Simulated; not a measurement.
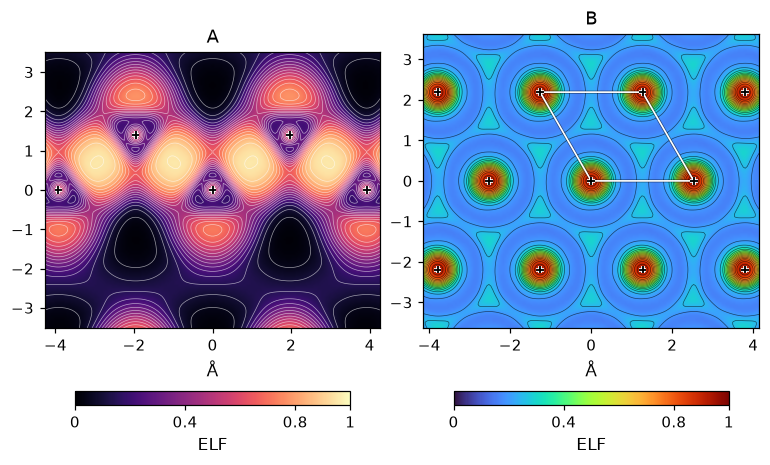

The electron localisation function of 2 systems, each on a plane through atoms (crosses mark nuclei in the plane).

Method: DFT r2SCAN, scalar-relativistic, plane waves, PAW.

System 1: Si, the (100) plane of the conventional cell. Space group C2/m; a structure from a database of computed crystals, not necessarily the ambient phase; changed on purpose from its base cell (strain -0.0200 x Voigt [1, -1, 0, 0, 0, 0], atoms carried along); not relaxed (largest force 0.4 eV/Å).

```xyz
16
Lattice="13.5681 0.0000 -0.0023 0.0000 3.9242 0.0000 -0.7338 0.0000 6.2941" Properties=species:S:1:pos:R:3 pbc="T T T"
Si    0.1131    0.0000    5.5023
Si    6.8972    1.9621    5.5011
Si    5.9371    1.9621    0.7906
Si   12.7212    0.0000    0.7895
Si    0.3212    1.9621    4.1129
Si    7.1053    0.0000    4.1117
Si    5.7290    0.0000    2.1800
Si   12.5130    1.9621    2.1788
Si    2.8453    0.0000    0.3607
Si    9.6294    1.9621    0.3595
Si    3.2049    1.9621    5.9322
Si    9.9890    0.0000    5.9311
Si    2.6511    1.9621    3.6849
Si    9.4351    0.0000    3.6837
Si    3.3991    0.0000    2.6080
Si   10.1832    1.9621    2.6068
```

System 2: Cu, the (010) plane of the conventional cell. Space group P2₁/m; a cell that goes back to a database of computed crystals (as listed there, or changed since), not necessarily the ambient phase; not relaxed (largest force 0.9 eV/Å); computed pressure about 4 GPa in this cell; computed without spin polarisation.

### Which map belongs to which system?

Panel A is system 1, Si: the plane holds Si. Si–Si (2.41 Å): the ELF peaks at about 0.95 between the atoms: localised, covalent bonding. Panel B is system 2, Cu: the plane holds Cu. Cu–Cu (2.53 Å): the ELF is about 0.25 at the midpoint (no shared electron pair shows on this line).

Time and hardware: of two timed runs behind this (r2SCAN single point; inputs of 2 to 8 atoms), the shorter needed 82 s of wall time and the longer 3.9 min, on 2 threads of Intel Xeon Platinum 8259CL (Skylake/Cascade Lake) or Intel Xeon at 2.5 GHz (Skylake/Cascade Lake). Launch command: `dft run input.yaml --threads 2 --pin off --max-ram 5120MiB --backend cpu --events-out ev --progress --plain --runs-dir out`. The hosts were shared with other jobs. The program was a development build.
